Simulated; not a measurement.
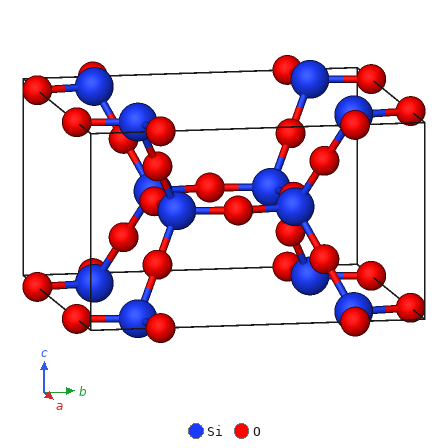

System: SiO₂, space group I4/mmm (No. 139). The picture shows the conventional cell.

Starting cell:
```
Si O
1.0
    -4.46937    4.46937    2.61574
     4.46937   -4.46937    2.61574
     4.46937    4.46937   -2.61574
Si O
4 8
Direct
  0.17696 0.17696 0.35393
  0.82304 0.17696 0.00000
  0.17696 0.82304 0.00000
  0.82304 0.82304 0.64607
  0.50000 0.50000 0.50000
  0.00000 0.50000 0.00000
  0.50000 0.00000 0.00000
  0.00000 0.00000 0.50000
  0.00000 0.20884 0.20884
  0.79116 0.00000 0.79116
  0.20884 0.00000 0.20884
  0.00000 0.79116 0.79116
```

Input of one of the runs behind the figure:
```
crystal:
  lattice:
    - [-4.47204052, 4.47204052, 2.61177035]
    - [4.47204052, -4.47204052, 2.61177035]
    - [4.47204052, 4.47204052, -2.61177035]
  atoms:
    - { symbol: Si, position: [0.17688858, 0.17688858, 0.35377716] }
    - { symbol: Si, position: [0.82311142, 0.17688858, 0.0] }
    - { symbol: Si, position: [0.17688858, 0.82311142, 0.0] }
    - { symbol: Si, position: [0.82311142, 0.82311142, 0.64622284] }
    - { symbol: O, position: [0.5, 0.5, 0.5] }
    - { symbol: O, position: [0.0, 0.5, 0.0] }
    - { symbol: O, position: [0.5, 0.0, 0.0] }
    - { symbol: O, position: [0.0, 0.0, 0.5] }
    - { symbol: O, position: [0.0, 0.20854866, 0.20854866] }
    - { symbol: O, position: [0.79145134, 0.0, 0.79145134] }
    - { symbol: O, position: [0.20854866, 0.0, 0.20854866] }
    - { symbol: O, position: [0.0, 0.79145134, 0.79145134] }
basis:
  ecutwfc: 500
kpoints:
  mp_grid: { grid: [6, 6, 6] }
hamiltonian:
  xc: r2scan
scf:
  occupations: { method: gaussian, width: 0.02 }
output:
  forces: true
  stress: true
  eigenvalues: true
relax:
  adjacent_minimum: "off"
  f_tol: 0.005
  max_steps: 80
  cell: { stress_tol: 0.05 }
```

Run as:
```bash
dft run input.yaml --threads 2 --pin off --max-ram 5120MiB --backend cpu --events-out ev --progress --plain --runs-dir out
```

How it was computed, with an electronic-structure code: third-order Birch-Murnaghan fit to density functional energies at scaled volumes of the given relaxed cell, shape and atoms relaxed at each volume (as far as symmetry leaves them free); energies count from the fitted minimum; plane waves with PAW datasets, Γ-centred k mesh. Level: r2SCAN, no spin polarisation.

- wave cutoff: 500 eV
- k mesh: 6×6×6
- occupations: Gaussian
- smearing width: 0.02 eV

Predict the energy above the minimum, pressure and gap on the k mesh against volume. The volume takes the values 15.327, 15.849, 16.372, 16.894, 17.417, 17.939, 18.462, 19.158 Å³/atom.

A third-order Birch–Murnaghan fit gives V0 = 17.42 Å³/atom, B0 = 137 GPa. The energy above the minimum is 125.7 meV/atom at volume 15.327 Å³/atom and 65.2 meV/atom at 19.158 Å³/atom; the lowest computed point is at volume 17.417 Å³/atom (−0.1 meV/atom). The pressure falls from 20.52 GPa at volume 15.327 Å³/atom to −11.20 GPa at 19.158 Å³/atom, and changes sign near 17.42 Å³/atom. The gap on the k mesh stays open and runs from 5.910 eV at volume 15.327 Å³/atom to 5.712 eV at 19.158 Å³/atom, with its largest value, 6.096 eV, at 16.894 Å³/atom.

```tsv
volume (Å³/atom)	energy above the minimum (meV/atom)	pressure (GPa)	gap on the k mesh (eV)
15.327	125.7	20.52	5.910
15.849	68.2	14.74	6.022
16.372	29.1	9.31	6.079
16.894	6.9	4.39	6.096
17.417	-0.1	0.00	6.076
17.939	6.4	-3.89	6.008
18.462	24.8	-7.30	5.908
19.158	65.2	-11.20	5.712
```

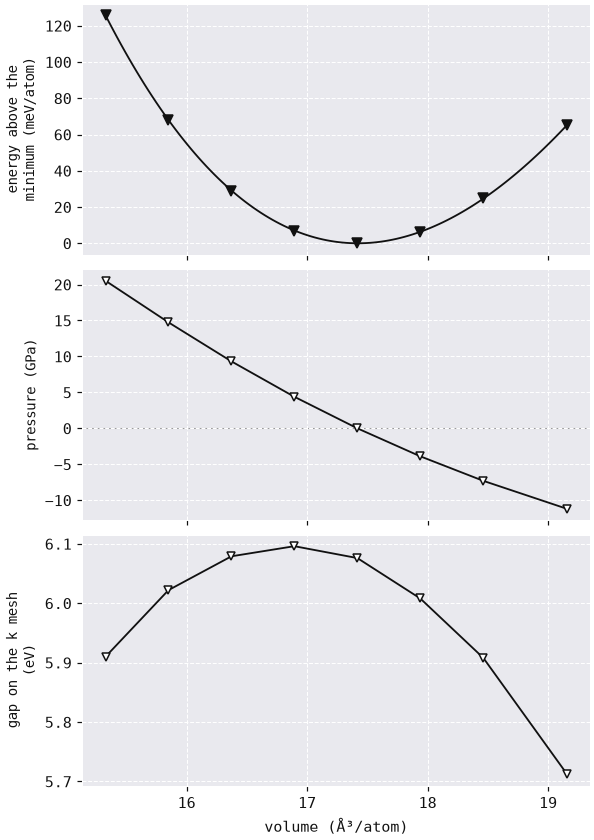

Wall time of the runs with 12 atoms in the input, where recorded: r2SCAN cell relaxation, 48 s on 2 threads of Intel Xeon 6975P-C (Granite Rapids); r2SCAN fixed-volume relaxation (7 runs), 79 s to 1.7 min each on 2 threads of Arm Neoverse V2. The times give a sense of scale, and aren't a controlled comparison. The hosts were shared, so the times are rough. The program was a development build.
